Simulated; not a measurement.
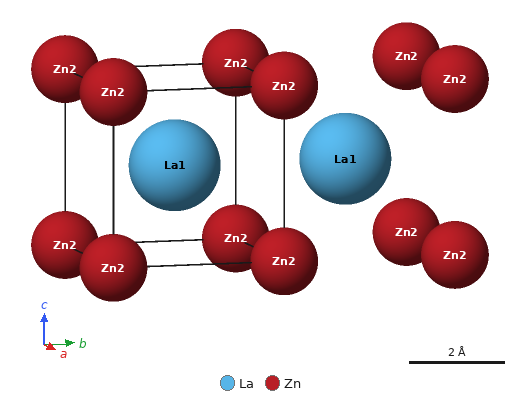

Reference structure: solid LaZn (set up in Pm-3m). Style: spheres-only. Shown: the cell of the calculation, repeated 1 × 2 × 1 with one cell outlined, slightly off an axis.

The calculation used an electronic-structure code, DFT, LDA, PAW with the program's default frozen-core files, scalar-relativistic. Set-up: plane-wave cutoff 420 eV; k-point mesh 9 × 9 × 9; occupations fermi dirac; smearing width 0.05 eV; no spin polarisation.

The variant: The cell is strained by −1.0 % along c and none across it (volume −1.0 %), the atoms keeping their fractional coordinates. No relaxation follows.

Question: What does the calculation give for the changed structure?

Answer: Energy change: −6.2 meV per atom. Pressure: −4.0 GPa before, −3.6 GPa after. The principal stresses (compression positive) are −3.4 GPa along c and −3.7 GPa across it. All forces vanish by symmetry. Some distances before and after: La–Zn 3.248 → 3.237 Å. The space group (tolerance 0.01 Å) goes from Pm-3m (No. 221) to P4/mmm (No. 123).

Run times: of two timed runs behind this (inputs of 2 atoms), the shorter took 6.4 s of wall time and the longer 14 s, on one thread of Arm Neoverse V1. The hosts were shared, and the program was a development build.
